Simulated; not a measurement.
The structure in question:

```
CELL_PARAMETERS angstrom
5.11583 0.00000 0.00000
0.00000 5.11583 0.00000
0.00000 0.00000 5.11583
ATOMIC_POSITIONS crystal
Zr 0.00000 0.00000 0.00000
O 0.25000 0.75000 0.75000
O 0.25000 0.25000 0.75000
Zr 0.00000 0.50000 0.50000
O 0.25000 0.25000 0.25000
O 0.25000 0.75000 0.25000
Zr 0.50000 0.00000 0.50000
O 0.75000 0.75000 0.25000
O 0.75000 0.25000 0.25000
Zr 0.50000 0.50000 0.00000
O 0.75000 0.25000 0.75000
O 0.75000 0.75000 0.75000
```

**Describe what this structure looks like.**

The structure is one of ZrO2. Its lattice is face-centred cubic, its space group Fm-3m (No. 225). Among the common structure types it is fluorite (CaF₂ type). With Z = 4, the cell contains 4 Zr, 8 O. Zr is linked to eight O in a cubic arrangement at 2.22 Å. O is coordinated by four Zr in a tetrahedral arrangement at 2.22 Å. Some metal-metal contacts may not be counted. The bonds build a three-dimensional framework.

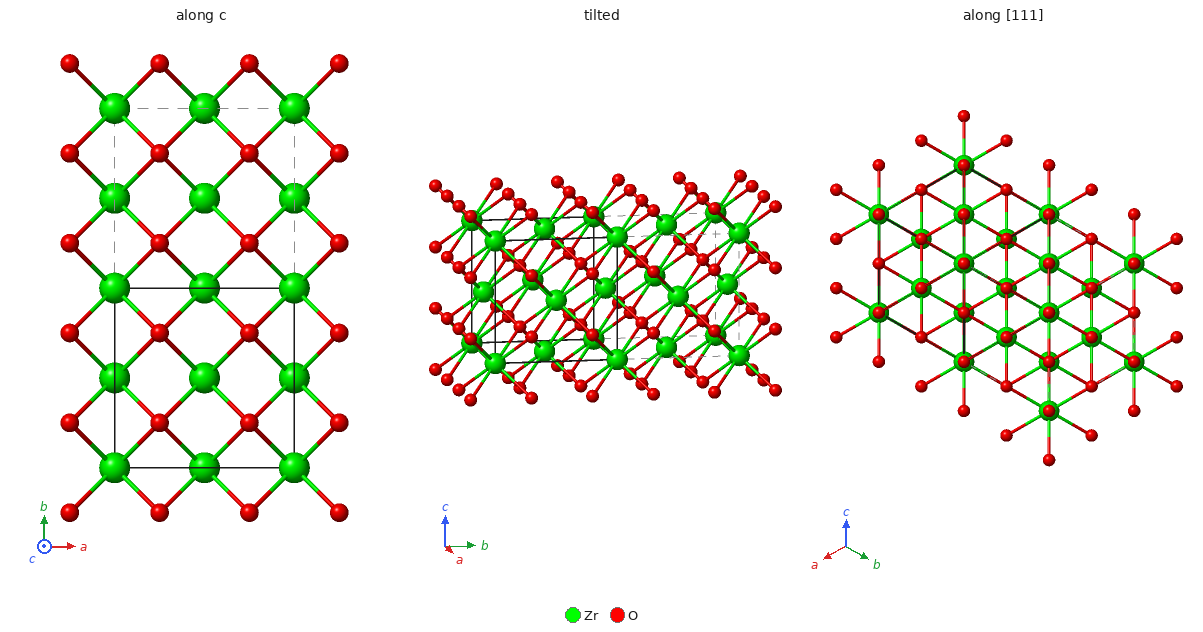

We look at a ball-and-stick model of the crystal along the c axis, slightly off an axis and along [111]. Solid lines give the conventional unit cell, repeated here 1×2×1 times. A few atoms beyond the faces are included.

Origin of the cell: a structure listed in the Materials Project. Earlier steps of the study may have refined or changed the cell and positions. A calculation with the program used it as input.

Timing: a run of the PBE phonon calculation behind this needed 6.2 s of wall time on 4 threads of Arm Neoverse V2, with a peak memory of 0.5 GiB. Command: `dft run input.yaml --threads 4 --pin off --max-ram 6144MiB --backend cpu --events-out ev --progress --plain --runs-dir out`. The host was shared with other jobs. The program was a development build.
